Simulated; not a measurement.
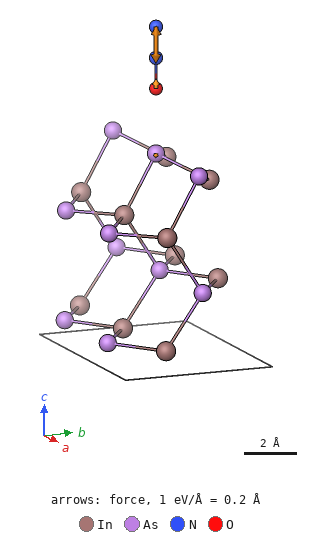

Starting geometry of a slab of composition In$_{8}$As$_{8}$N$_{2}$O (cut from the F-43m phase) with the computed forces as orange arrows. The picture is a ball-and-stick view of the cell of the calculation, outlined in the plane, without the vacuum (origin shifted), seen slightly off an axis.

Case: 1 N2O a cell, donor, over a top As site. The slab is the (1 1 0) face of InAs with N2O on it. 8 atoms are held fixed.

Computed with DFT PBE+D3(BJ), scalar-relativistic, plane waves, PAW. Set-up: plane-wave cutoff 420 eV; k-point mesh 2 × 3 × 1; occupations gaussian; smearing width 0.1 eV; no spin polarisation; dipole correction; atoms relaxed in a fixed cell; force threshold 0.04 eV/Å; at most 100 steps.

Question: Is this structure relaxed? If not, where do the atoms go?

Answer: It isn't relaxed: the largest force vector, on an N atom, is 7.35 eV/Å. The final displacements have little in common with the starting forces (cosine between the two patterns 0.07). The energy falls by 0.813 eV per cell of the calculation in 40 accepted moves (45 points after the start). Largest force component left free by the constraints: 7.3 eV/Å at the start, 0.014 eV/Å at the end. The line search rejected the trial steps at points 7, 9, 16 of the run, counted from 0. 2 steps only repeated the SCF at the same geometry. The forces were under the threshold at step 27 (counted from 0), but the run went on from there. The atom that moves furthest is the O atom (3.03 Å at 81° to the normal (−c side)). Largest moves by element: O 3.03 Å, N 2.32 Å, As 0.03 Å, In 0.02 Å. The lattice vectors keep their values. Some distances before and after: As–O 2.560 → 3.674 Å, N–N 1.230 → 1.136 Å, N–O 1.208 → 1.192 Å, As–In 2.667 → 2.663 Å. The run may lie on a higher electronic state than the lowest, so the end point isn't shown to be the ground-state structure.

Limits of the set-up: the periodic images lie only 6.1 Å apart, so the values are limited by the cell's size.

Time and hardware: the PBE+D3(BJ) relaxation behind this (19 atoms in its input) took 27 min of wall time on 4 threads of Arm Neoverse V2, with a peak memory of 3.1 GiB. Command: `dft run input.yaml --threads 4 --pin off --max-ram 10240MiB --backend cpu --events-out ev --progress --plain --runs-dir out`. The host was shared with other jobs. The program was a development build.
